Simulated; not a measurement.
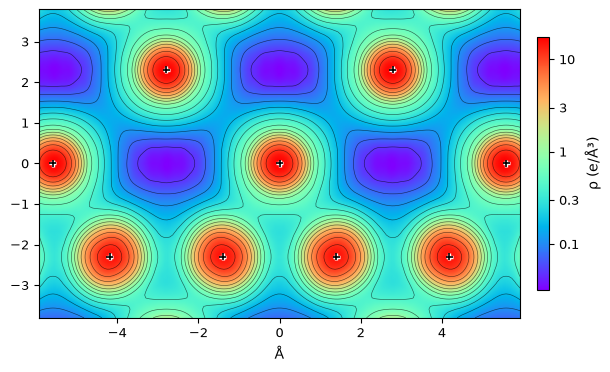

The valence pseudo-density on a plane through atoms (crosses mark nuclei in the plane).

Theory: DFT PBEsol, scalar-relativistic, plane waves, PAW.

Candidates:
A. TeRh, a = 3.99 Å, b = 3.99 Å, c = 5.58 Å, α = 90.00°, β = 90.00°, γ = 120.00°. Space group P6₃/mmc; computed without spin polarisation.
B. Y, a = 4.98 Å, b = 4.98 Å, c = 4.98 Å, α = 90.00°, β = 90.00°, γ = 90.00°. Space group Fm-3m; computed without spin polarisation.
C. Ta (slab), a = 2.84 Å, b = 2.84 Å, c = 23.96 Å, α = 90.00°, β = 90.00°, γ = 109.47°. Relaxed with some atoms held in place (force components of up to 0.5 eV/Å remain on those).

> Which system is this?

Candidate A: TeRh on the (110) plane of the conventional cell, which holds Te and Rh. Te–Rh (2.69 Å): the density is about 0.42 e/Å³ at the midpoint.

Run times: 3 timed runs behind this took 5.6 to 55 s of wall time each, on 1 to 2 threads of Arm Neoverse V2 or Intel Xeon Platinum 8259CL (Skylake/Cascade Lake). The hosts were shared, and the program was a development build.
